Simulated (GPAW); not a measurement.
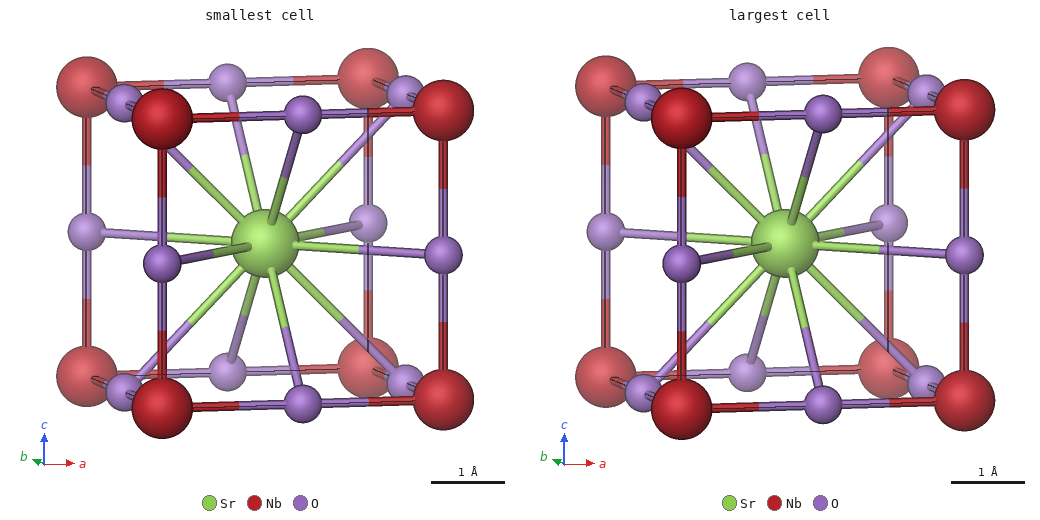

SrNbO3, cubic perovskite, space group Pm-3m (No. 221), relaxed (cell and atoms, zero pressure) with five choices of dispersion term on top of PBEsol; the smallest and the largest of the relaxed conventional cells are drawn to one scale (sticks follow a distance rule). The start was a structure listed in the Materials Project. It needn't be the stable form of this composition.

Alike in all runs: GPAW 26.7.0; functional PBEsol; potentials PAW data sets generated in the run's folder for this functional; cutoff 800 eV; k mesh 6 × 6 × 6 on the run's cell of 5 atoms; occupations fermi-dirac, width 0.05 eV; no spin polarisation; no spin-orbit coupling. All runs are metallic.

| level | volume (Å³/atom) | a (Å) |
| --- | --- | --- |
| D3(BJ)-ATM | 12.71 | 3.991 |
| none | ? | ? |
| D3 | 12.81 | 4.001 |
| D3(BJ) | 12.68 | 3.987 |
| D4 | 12.80 | 4.000 |

What does none give?

Volume 12.90 Å³/atom; a 4.011 Å. That is the largest volume of all.

Order the levels by the relaxed volume, smallest first.

D3(BJ) (12.68 Å³/atom), D3(BJ)-ATM (12.71 Å³/atom), D4 (12.80 Å³/atom), D3 (12.81 Å³/atom), none (12.90 Å³/atom). Rows within a few tenths of a per cent can't be told apart.

Caveat: later steps reuse the first step's grids; an odd number of electrons without spin polarisation forces a metal, and a magnetic or distorted state may lie lower; pairwise dispersion terms can overbind metals strongly.

Time and hardware: 5 timed runs behind this (inputs of 5 atoms) took 2.3 to 2.4 min of wall time each (median 2.3 min), on one thread of Arm Neoverse V2. For example: PBEsol+D3 cell relaxation, 2.3 min; PBEsol cell relaxation, 2.3 min; PBEsol+D3(BJ) cell relaxation, 2.3 min; PBEsol+D4 cell relaxation, 2.4 min. The times give a sense of scale, and aren't a controlled comparison. The hosts were shared with other jobs.
